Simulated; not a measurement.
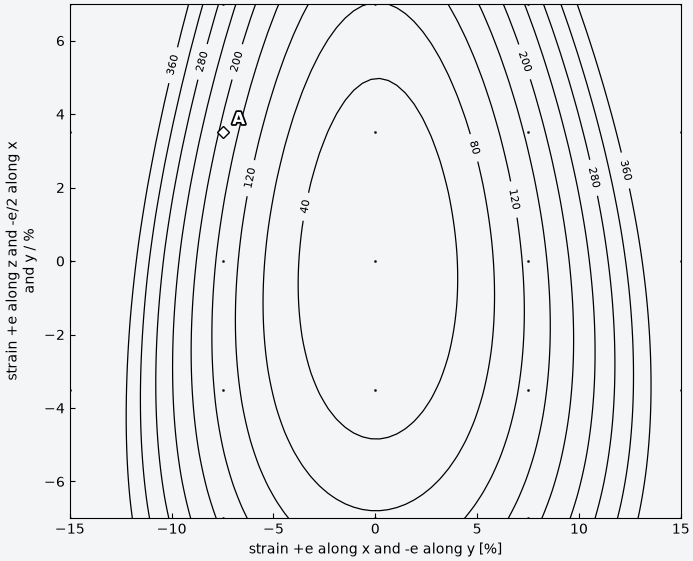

WSe2 (P-6m2, No. 187; 3 atoms in the cell). The energy is mapped over two homogeneous strains (x along [1 0 0], y along [1 2 0], z along [0 0 1] of the conventional cell). Coordinates scanned: (1) strain +e along x and -e along y; (2) strain +e along z and -e/2 along x and y. Nothing is relaxed (fractional coordinates fixed). Grid: 5 × 5 points. Points are written as (first, second). Energies: meV/atom, counted from the lowest grid point. The band gap closes in part of the range. Theory: DFT LDA+D3(BJ), scalar-relativistic, plane waves, PAW. Settings: cutoff 420 eV, k-mesh 12×12×4 in the order of the run's cell vectors, gaussian smearing 0.05 eV, no spin polarisation.

The picture shows contour lines labelled in meV/atom (none above 360), dots at the grid points, the point A. Between grid points the surface is interpolated.

**Which way does the force act at A, and how strong is it?**

A, at (−7.5 %, 3.5 %), is not a stationary point. The computed force is 47 meV/atom for each 1 % towards larger values of the first coordinate and 18 meV/atom for each 1 % towards smaller values of the second coordinate.

PAW datasets: the set soft_1.

Run time: a run of the calculation behind this (3 atoms in its input) needed 15 min on one thread of Arm Neoverse N1. Command: `dft run input.yaml --threads 1 --pin off --max-ram 2048MiB --backend cpu --events-out ev --progress --plain --runs-dir out`. The host was shared, so the time is rough. The program was a development build.
